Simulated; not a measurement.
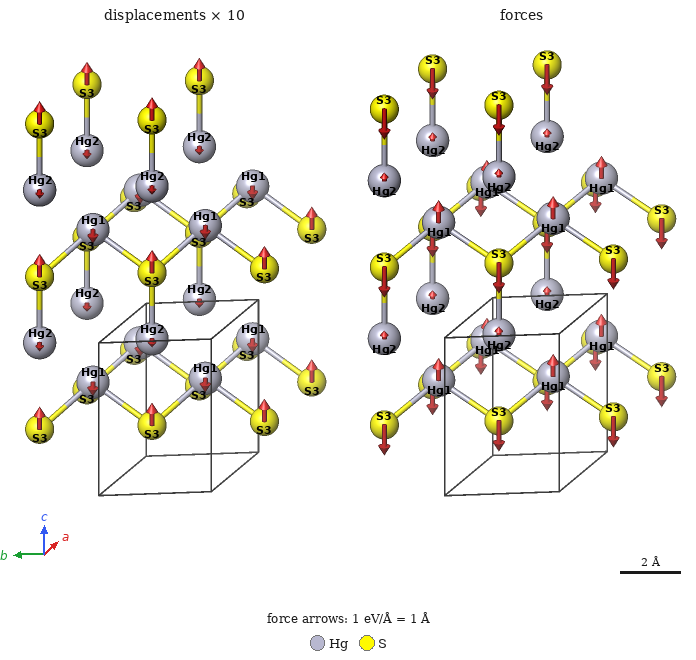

Left: a symmetric starting cell of Hg2S (made from another compound by putting Hg in place of Cd), with red arrows for the displacements applied to it (without the part that the change of the cell carries along). Right: the displaced structure with the computed forces. Besides, the cell is strained by +3.4 % along c and +1.9 % across it (volume +7.4 %). The picture is a ball-and-stick view of the cell of the calculation, repeated 2 × 2 × 2 with one cell outlined, seen from a free direction.

Computed with DFT PBEsol, scalar-relativistic, plane waves, PAW. Settings: plane-wave cutoff 420 eV; k-point mesh 12 × 12 × 8; occupations gaussian; smearing width 0.1 eV; no spin polarisation.

Q: Describe the distortion and the response.

A: Atoms are displaced by up to 0.08 Å (root mean square over those that move 0.06 Å) relative to the cell: Hg1 0.05 Å along −c, S3 0.08 Å along +c. No relaxation follows. The starting cell wasn't computed here and needn't be at equilibrium, so the pressure needn't be due to the change alone. The pressure is 1.4 GPa (not all of it need come from the change, since the unchanged cell can be under pressure at this level too). The principal stresses (compression positive) are −1.4 GPa along c and 2.7 GPa across it. The largest force is 1.1 eV/Å, on S3, along −c. The forces point straight back along the displacements (cosine −0.99). Near-neighbour distances before and after: Hg–S 2.423 → 2.622 Å, Hg–S 2.506 → 2.500 Å. The space group stays P3m1 (No. 156).

The PBEsol single point behind this (3 atoms in its input) took 44 s (wall time) on one thread (processor not recorded). The command was `dft run input.yaml --threads 1 --pin off --max-ram 1331MiB --backend cpu --events-out ev --progress --plain --runs-dir out`. The program was a development build.
